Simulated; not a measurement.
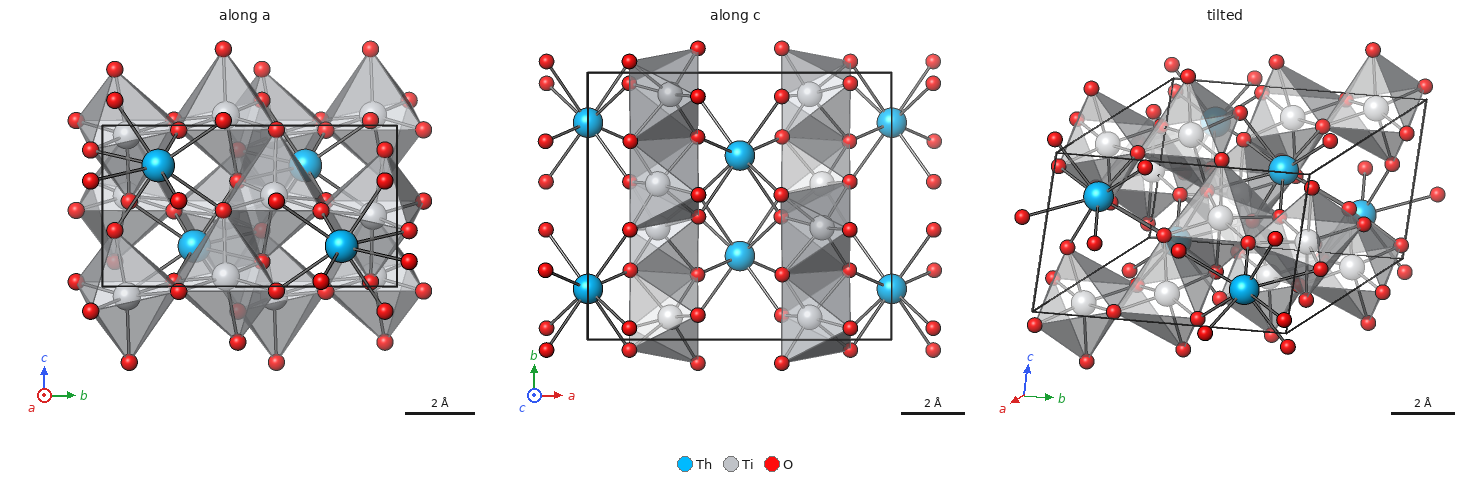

Drawn in the polyhedral manner and seen along the a axis, along the c axis and slightly off an axis. One conventional unit cell is framed, with atoms on its boundary repeated. Some atoms of the next cells are drawn as well.

Lattice: a = 10.81 Å, b = 8.58 Å, c = 5.20 Å, α = 90.00°, β = 115.25°, γ = 90.00°.

The composition is ThTi2O6.

What are the crystal system and the lattice centring?

Answer. Base-centred monoclinic.

How many neighbours does Th have, and of what kind?

Answer. Eight O at about 2.3 to 2.6 Å. Not all metal-metal contacts are counted.

What is the coordination of Ti?

Answer. Each Ti has six O in a distorted octahedral arrangement at about 1.9 to 2.0 Å. Not all metal-metal contacts are counted.

Describe the bonded network.

Answer. The bonds build a three-dimensional framework.

What polyhedra appear, and what do they share?

Answer. The polyhedra are TiO6 octahedra; they share edges.

Its origin is a structure as deposited in the Crystallography Open Database. The atoms were relaxed in a fixed cell with DFT, PBE, plane-wave PAW, scalar-relativistic.

Run time: a run of the calculation behind this (18 atoms in its input) took 90 s on one thread of Intel Xeon 6975P-C (Granite Rapids). Command: `dft run input.yaml --threads 1 --pin off --max-ram 3072MiB --backend cpu --events-out ev --progress --plain --runs-dir out`. The host was shared, so the time is rough. The program was a development build.
